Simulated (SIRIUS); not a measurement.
## A series of single points on BaO

System: BaO (Fm-3m, 2 atoms in the cell).
Method: Kohn-Sham DFT of a periodic cell, PBEsol, dojo-sr-pbesol-0.4.1-standard, no spin polarisation (SIRIUS 7.12.0).

The 7 runs differ only in the geometry, by an even scaling of the cell at fixed fractional positions. The structure derives from an entry of the Crystallography Open Database.

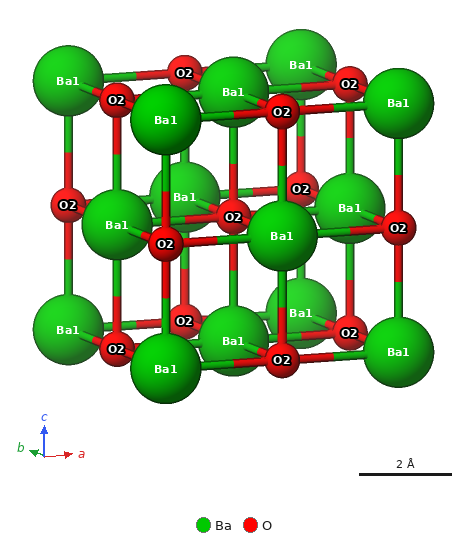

Figure 1. The structure of run 4 (ball-and-stick view of the cell 4 times as large as that of the calculation, set on its symmetry axes, seen slightly off an axis; atoms are numbered from 1 in the order of the input).

### Input of run 4
```
{
  "control": {
    "processing_unit": "cpu",
    "verbosity": 2,
    "num_bands_to_print": 15,
    "print_forces": true,
    "print_stress": true
  },
  "parameters": {
    "electronic_structure_method": "pseudopotential",
    "xc_functionals": ["XC_GGA_X_PBE_SOL", "XC_GGA_C_PBE_SOL"],
    "gk_cutoff": 9.2,
    "pw_cutoff": 18.4,
    "ngridk": [8, 8, 8],
    "shiftk": [0, 0, 0],
    "smearing": "fermi_dirac",
    "smearing_width": 0.0018374661,
    "num_bands": 15,
    "num_mag_dims": 0,
    "num_dft_iter": 100,
    "energy_tol": 1e-08,
    "density_tol": 1e-06
  },
  "iterative_solver": {
    "type": "davidson",
    "min_tolerance": 1e-10
  },
  "mixer": {
    "type": "anderson",
    "beta": 0.7,
    "max_history": 8
  },
  "settings": {
    "tol_ne": 1e-10,
    "pseudo_grid_cutoff": 6.5
  },
  "unit_cell": {
    "lattice_vectors": [
      [0.0, 5.196746842721, 5.196746842721],
      [5.196746842721, 0.0, 5.196746842721],
      [5.196746842721, 5.196746842721, 0.0]
    ],
    "atom_coordinate_units": "lattice",
    "atom_types": ["Ba", "O"],
    "atom_files": {
      "Ba": "Ba.json",
      "O": "O.json"
    },
    "atoms": {
      "Ba": [
        [0.0, 0.0, 0.0]
      ],
      "O": [
        [0.5, 0.5, 0.5]
      ]
    }
  }
}
```

Command:
```bash
upf_to_json Ba.upf
upf_to_json O.upf
OMP_NUM_THREADS=1 sirius.scf --input=sirius.json --output=out.json --task=0
```

Lattice vectors (Å) and fractional positions of run 4:
```
   0.000000    2.750000    2.750000
   2.750000    0.000000    2.750000
   2.750000    2.750000    0.000000
Ba  0.000000  0.000000  0.000000
O   0.500000  0.500000  0.500000
```

Run 5 differs from it as follows:
```diff
-      [0.0, 5.196746842721, 5.196746842721],
-      [5.196746842721, 0.0, 5.196746842721],
-      [5.196746842721, 5.196746842721, 0.0]
+      [0.0, 5.231163387736, 5.231163387736],
+      [5.231163387736, 0.0, 5.231163387736],
+      [5.231163387736, 5.231163387736, 0.0]
```

### Results, with one run withheld

```tsv
run	volume per atom (Å³)	free energy per atom, from the lowest run given (meV)	pressure (GPa)	gap on the mesh (eV)
1	19.549	23.46	5.97	1.57
2	19.965	10.69	3.88	1.67
3	20.381	3.06	2.01	1.75
4	20.797	0.00	0.34	1.83
5	21.213	?	?	?
6	21.629	5.74	−2.48	1.97
7	22.045	13.71	−3.66	2.03
```

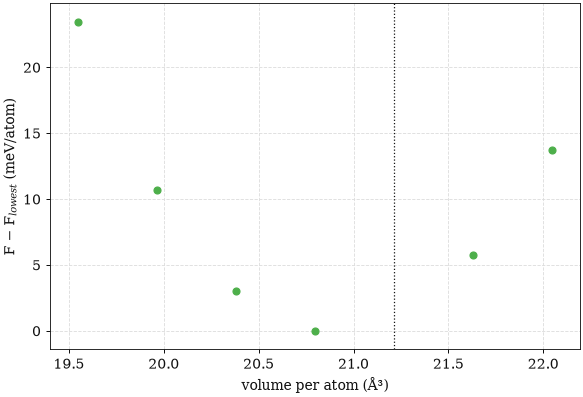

Figure 2. Free energy per atom of the runs given; the dotted line marks run 5.

What should run 5 give?

A cubic polynomial in V^(−2/3) (the Birch–Murnaghan form), fitted to the 6 runs given, misses them by under 0.01 meV per atom. With x = V^(−2/3) − 0.13266 Å⁻², it reads F = 0.34862 + 1088.9 x + 6.5467e+05 x² + 1.5801e+06 x³ (meV per atom). At run 5 it gives 1.04 meV per atom, and the run itself gives 1.04. The slope of the fit gives a pressure −dF/dV of −1.13 GPa there, and the run prints −1.14 GPa. The fit has its minimum at 20.893 Å³ per atom, where V d²F/dV² gives 77.1 GPa: the bulk modulus at this level, since symmetry fixes the shape and the positions. The gap on the mesh goes, without turning, from 1.57 eV in run 1 to 2.03 eV in run 7; run 5 has 1.90 eV. These are gaps of this functional on this mesh, which can miss the band edges; they aren't the measured gap.

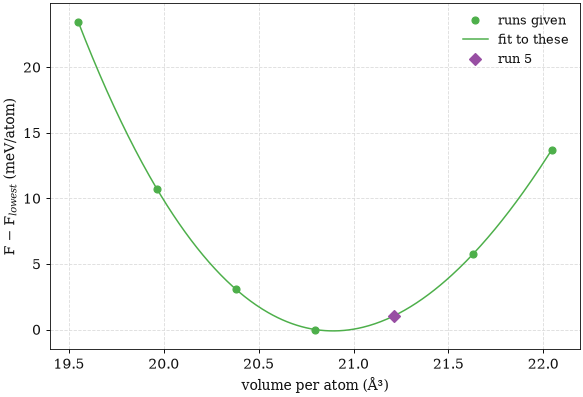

Figure 3. The fit and the withheld run.

### Some lines of the output (run 5)
```
[...]
[find] Total energy                   :     -44.68415301 (Ha),     -89.36830602 (Ry)
[find] Free energy (E-TS)             :     -44.68415301 (Ha),     -89.36830602 (Ry)
[find] band gap (eV)                  :       1.90447126
[find] Efermi                         :       0.34883622
[find] Total energy                   :     -44.68415302 (Ha),     -89.36830603 (Ry)
[find] Free energy (E-TS)             :     -44.68415302 (Ha),     -89.36830603 (Ry)
[find] band gap (eV)                  :       1.90389949
[find] Efermi                         :       0.34884106
[find] band gap (eV)                  :       1.90372449
[find] Efermi                         :       0.34884252
[find] band gap (eV)                  :       1.90356373
[find] Efermi                         :       0.34884379
[find] band gap (eV)                  :       1.90355237
[find] Efermi                         :       0.34884432
```

Time and hardware: 7 timed runs behind this (PBEsol single point; inputs of 2 atoms) needed 55 to 69 s of wall time each (median 58 s), on one thread of Intel Xeon Platinum 8175M (Skylake/Cascade Lake). The hosts were shared with other jobs.
